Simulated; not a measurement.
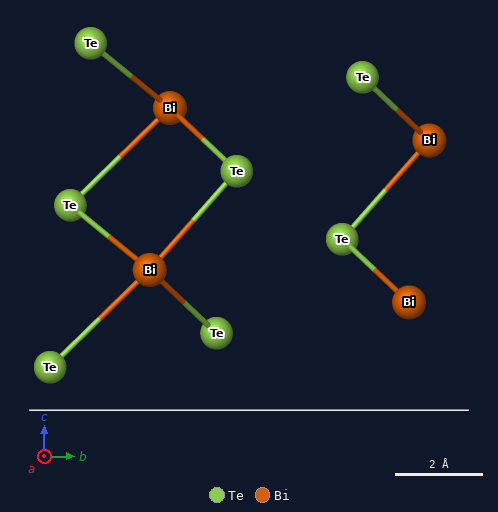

This is the input geometry for a relaxation of a slab of composition Bi$_{4}$Te$_{7}$ (cut from the R-3m phase). The picture is a ball-and-stick view of the 2 × 1 repeat of the cell, outlined in the plane, without the vacuum, seen along the a axis.

Case: (1 0 1) slab, atoms relaxed. The slab is the (1 0 1) face of Bi2Te3.

The calculation used an electronic-structure code, DFT PBEsol, scalar-relativistic, plane waves, PAW.

Input
```yaml
crystal:
  lattice:
    - [4.3808388107, 0.0, 0.0]
    - [-2.1904194054, 10.1865714841, 0.0]
    - [0.0, 0.0, 22.529134022]
  atoms:
    - { symbol: Te, position: [0.5231189703, 0.0462379405, 0.3329022763] }
    - { symbol: Te, position: [0.2129645735, 0.4259291469, 0.3679938597] }
    - { symbol: Bi, position: [0.9326249402, 0.8652498804, 0.3997121319] }
    - { symbol: Bi, position: [0.6367319706, 0.2734639412, 0.4331901445] }
    - { symbol: Te, position: [0.3563923374, 0.7127846747, 0.4649084167] }
    - { symbol: Te, position: [0.0462379405, 0.0924758811, 0.5] }
    - { symbol: Te, position: [0.7360835437, 0.4721670875, 0.5350915833] }
    - { symbol: Bi, position: [0.4557439105, 0.911487821, 0.5668098555] }
    - { symbol: Bi, position: [0.1598509409, 0.3197018817, 0.6002878681] }
    - { symbol: Te, position: [0.8795113076, 0.7590226153, 0.6320061403] }
    - { symbol: Te, position: [0.5693569108, 0.1387138216, 0.6670977237] }
basis:
  ecutwfc: 420
kpoints:
  mp_grid: { grid: [8, 4, 1] }
hamiltonian:
  xc: pbesol
scf:
  occupations: { method: gaussian, width: 0.05 }
output:
  forces: true
  eigenvalues: true
  write_density: true
  write_potential: true
  elf: true
  volumetric_format: npy
relax:
  adjacent_minimum: "off"
  f_tol: 0.02
  max_steps: 60
efield:
  axis: 3
  dipole_correction: true
  ramp_width: 0.04
```

Launched with:
```bash
dft run input.yaml --threads 1 --pin off --max-ram 2560MiB --backend cpu --events-out ev --progress --plain --runs-dir out
```

Where does the relaxation end?

Answer. After 7 accepted moves (8 points after the start) the energy has fallen by 1.315 eV per cell of the calculation. Largest force component: 1.1 eV/Å at the start, 0.018 eV/Å at the end. 1 step only repeated the SCF at the same geometry. The largest moves relative to the structure's centre, 0.52 Å, are those of Te1 and Te11. Te1 goes at 60° to the normal (+c side). Largest moves by element: Te 0.52 Å, Bi 0.41 Å. The cell stays as it was. Among the contacts that change: Te2–Te5 3.648 → 2.860 Å, Bi8–Te11 3.235 → 2.981 Å, Bi4–Te7 3.061 → 3.251 Å, Bi3–Te5 3.061 → 3.239 Å. New near contacts form: Te2–Te5 (3.65 → 2.86 Å), Te7–Te10 (3.65 → 2.86 Å). Bond angles that change, for instance: Bi4–Te7–Bi9 91.4° → 84.6°, Te7–Bi9–Te7 91.4° → 85.1°, Bi8–Te11–Bi9 94.8° → 100.1°. The run took 35 min on 1 thread of Intel(R) Xeon(R) Platinum 8259CL CPU @ 2.50GHz (Skylake/Cascade Lake), on a shared host, peak memory 1.9 GiB.

History of the run:

| step | E − E(0), meV/atom | largest force component, eV/Å | note |
| --- | --- | --- | --- |
| 0 | 0.00 | 1.0576 |  |
| 1 | -56.74 | 0.4352 |  |
| 2 | -88.39 | 0.4850 |  |
| 3 | -107.61 | 0.2902 |  |
| 4 | -116.40 | 0.1304 |  |
| 5 | -118.90 | 0.0981 |  |
| 6 | -119.18 | 0.0758 |  |
| 7 | -119.55 | 0.0180 |  |
| 8 | -119.55 | 0.0180 | same geometry, SCF repeated |

The end point in the same view:

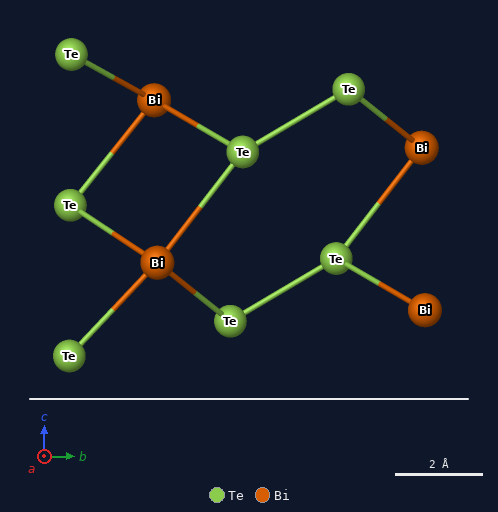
